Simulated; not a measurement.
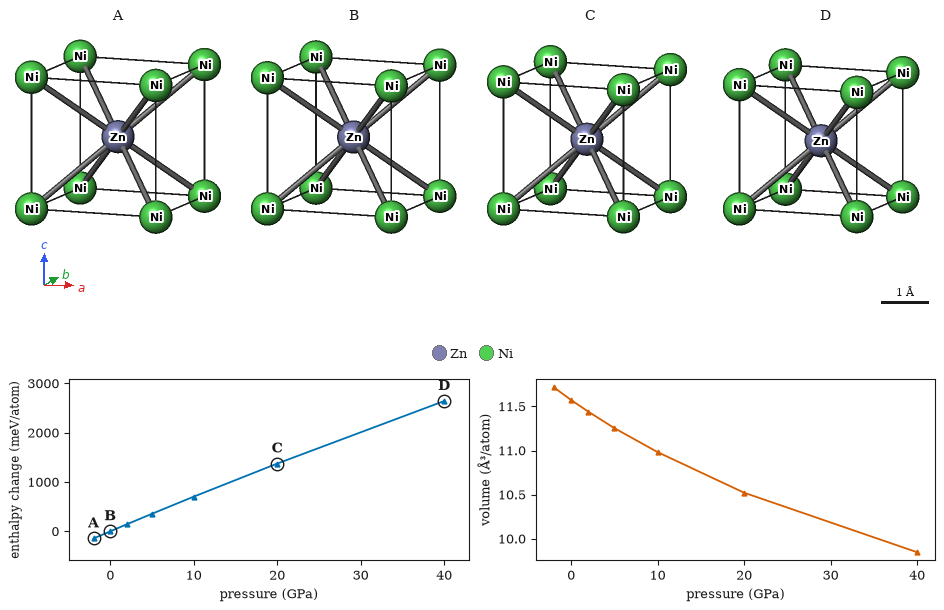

Members of a series of calculations on crystalline ZnNi (set up in Pm-3m), marked on the first curve. Style: ball-and-stick. Shown: the cell of the calculation, slightly off an axis.

Level of theory: DFT r2SCAN, scalar-relativistic, plane waves, PAW. Settings: plane-wave cutoff 500 eV; occupations gaussian; smearing width 0.1 eV; collinear spin. The k-mesh is chosen for each cell (14×14×14, 16×16×16).

Question: Describe the series.

Answer: The structure is relaxed at several pressures. A (pressure −2.0 GPa): enthalpy change −145 meV/atom, volume 11.72 Å³ per atom. B (pressure 0.0 GPa): enthalpy change 0.0 meV/atom, volume 11.57 Å³ per atom. C (pressure 20.0 GPa): enthalpy change 1374 meV/atom, volume 10.52 Å³ per atom. D (pressure 40.0 GPa): enthalpy change 2642 meV/atom, volume 9.85 Å³ per atom. The rest compares A with D. The drawn cell changes as follows: a = b = c 2.862 → 2.701 Å (−5.6 %); the volume changes by −15.9 %. Among the bonded contacts that change: Ni–Zn 2.478 → 2.339 Å.

Time and hardware: 7 of the runs behind this (inputs of 2 atoms) took 76 s to 2.1 min of wall time each (median 1.8 min), on one thread of Arm Neoverse V1. Among them: r2SCAN cell relaxation, 76 s. The hosts were shared, and the program was a development build.
